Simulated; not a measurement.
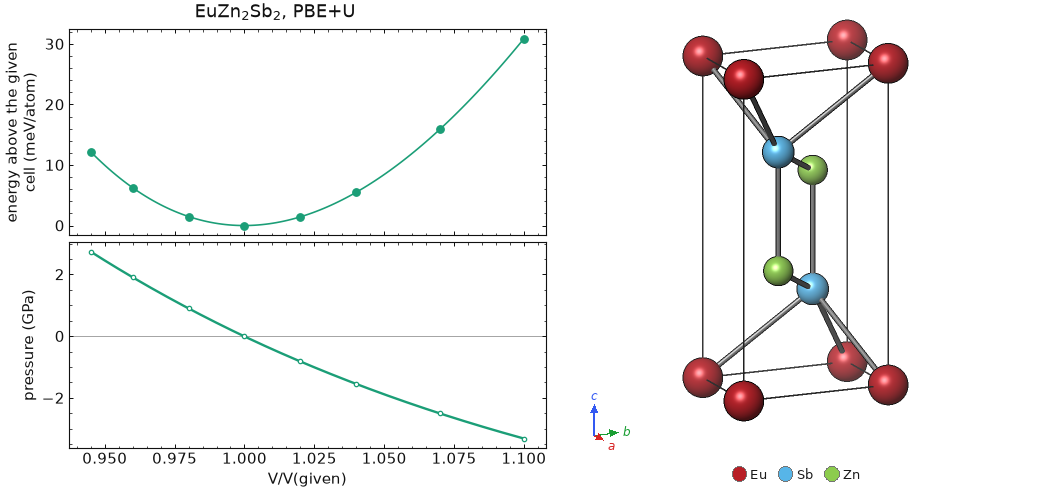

The plot gives the computed energy above the given cell and pressure against V/V(given) for EuZn₂Sb₂, space group P-3m1 (No. 164). The conventional cell is drawn beside the plot.

Cell as given: a = 4.559 Å, b = 4.559 Å, c = 7.592 Å, α = 90.00°, β = 90.00°, γ = 120.00°; 5 atoms.

How it was computed, with an electronic-structure code: plane-wave density functional theory, PAW datasets, Gaussian smearing 0.05 eV: equation of state, the given cell scaled in volume with shape and atoms relaxed at each volume (as far as symmetry leaves them free); third-order Birch-Murnaghan fit. Level: PBE+U, collinear spin. Hubbard U_eff: Eu 6 eV. The state reached is ferromagnetic.

PAW set soft_2; wave cutoff 420 eV; k mesh 6×6×4; symmetry use detected.

V(given) is 27.33 Å³/atom.

Q: Give the fitted equation-of-state parameters.

A: A third-order Birch–Murnaghan fit gives V0 = 27.33 Å³/atom, B0 = 42.9 GPa and B′ = 4.4.

Q: Read off the course of the pressure.

A: It falls from 2.734 GPa at V/V(given) 0.945 to −3.316 GPa at 1.100, and changes sign near 1.000.

Caveats: filled bands differ between k-points; not tested for a lower state; state of the open shells carried from another run.

Timing: 8 of the runs behind this (inputs of 5 atoms) took 36 to 57 s of wall time each (median 39 s), on 4 threads of Arm Neoverse V1. Launch command: `dft run input.yaml --threads 4 --pin off --max-ram 7168MiB --backend cpu --events-out ev --progress --plain --runs-dir out`. The hosts were shared with other jobs. The program was a development build.
